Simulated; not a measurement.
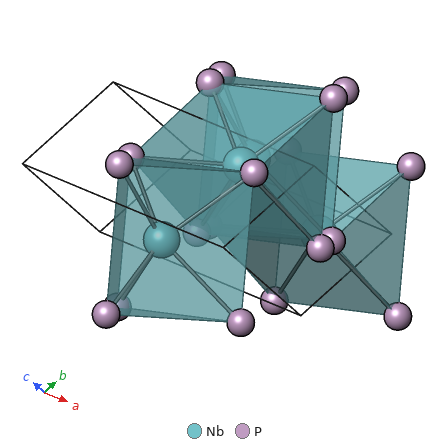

System: a slab cut from NbP (slab content Nb₄P₄), space group I4_1md (No. 109). The picture shows the bulk cell.

Structure:
```xyz
4
Lattice="-1.6735 1.6735 5.7140 1.6735 -1.6735 5.7140 1.6735 1.6735 -5.7140" Properties=species:S:1:pos:R:3 pbc="T T T"
Nb    0.0000    0.0000    8.5710
Nb    1.6735    0.0000    5.7140
P     0.0000    0.0000    3.8008
P     1.6735    0.0000    0.9438
```

Method: spacing and rumpling of the atomic planes of a slab cut from the relaxed bulk cell along the Miller plane (conventional indices), bottom to top, after all atoms relax, plane waves with PAW datasets, Γ-centred k mesh. Level: PBE, no spin polarisation.

- space group in which the indices count: 109
- Miller index h: 0
- Miller index k: 0
- Miller index l: 1
- top plane: P
- bottom plane: Nb
- planes: 8
- surface cell: (1, 1)
- slab thickness as cut: 9.51 Å
- vacuum: 15 Å
- surface area: 11.2 Å²
- surface a: 3.347 Å
- surface b: 3.347 Å
- surface angle: 90 °
- slab atoms: 8
- wave cutoff: 420 eV
- k mesh: 10×10×1
- occupations: Gaussian
- smearing width: 0.1 eV
- boundary: dipole corrected

Predict the spacing change of each pair of planes. The cases: 1–2; 2–3; 3–4; 4–5; 5–6; 6–7; 7–8.

The least value, −0.128 Å, is that of 1–2, and the largest, 0.014 Å, that of 5–6. In rising order: 1–2 (−0.128), 7–8 (−0.041), 4–5 (−0.014), 2–3 (0.008), 3–4 (0.009), 6–7 (0.010), 5–6 (0.014), in Å. The spacing to next, in Å, is 0.816 for 1–2, 1.922 for 2–3, 0.953 for 3–4, 1.900 for 4–5, 0.957 for 5–6, 1.924 for 6–7 and 0.903 for 7–8. The content of the two planes is Nb and P for 1–2, P and Nb for 2–3, Nb and P for 3–4, P and Nb for 4–5, Nb and P for 5–6, P and Nb for 6–7 and Nb and P for 7–8.

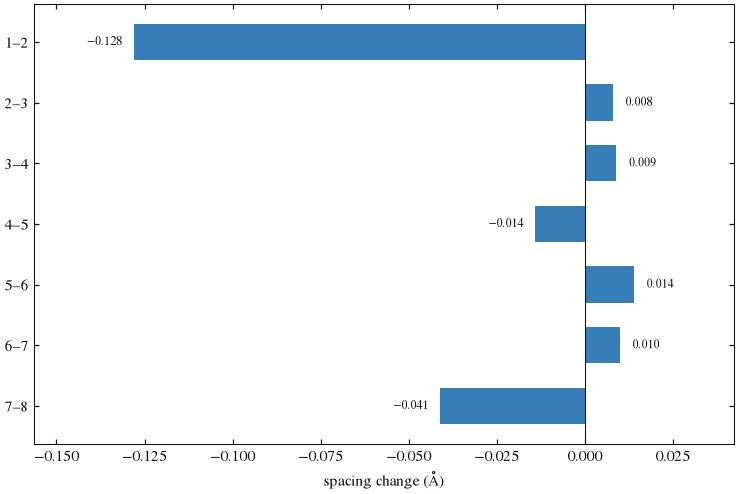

Keep in mind: k mesh lowers the symmetry; xc potential rough in thin density.

Wall times: PBE single point (2 runs, 4 to 8 atoms), 9.7 to 31 s each on one thread of Intel Xeon 6975P-C (Granite Rapids); PBE relaxation (8 atoms), 1.8 min on one thread of Intel Xeon 6975P-C (Granite Rapids); PBE cell relaxation (4 atoms), 5 min on one thread of AMD EPYC 7R43 (Zen 3). Launch command: `dft run input.yaml --threads 1 --pin off --max-ram 2560MiB --backend cpu --events-out ev --progress --plain --runs-dir out`. This isn't a like-for-like benchmark. The hosts were shared with other jobs. The program was a development build.
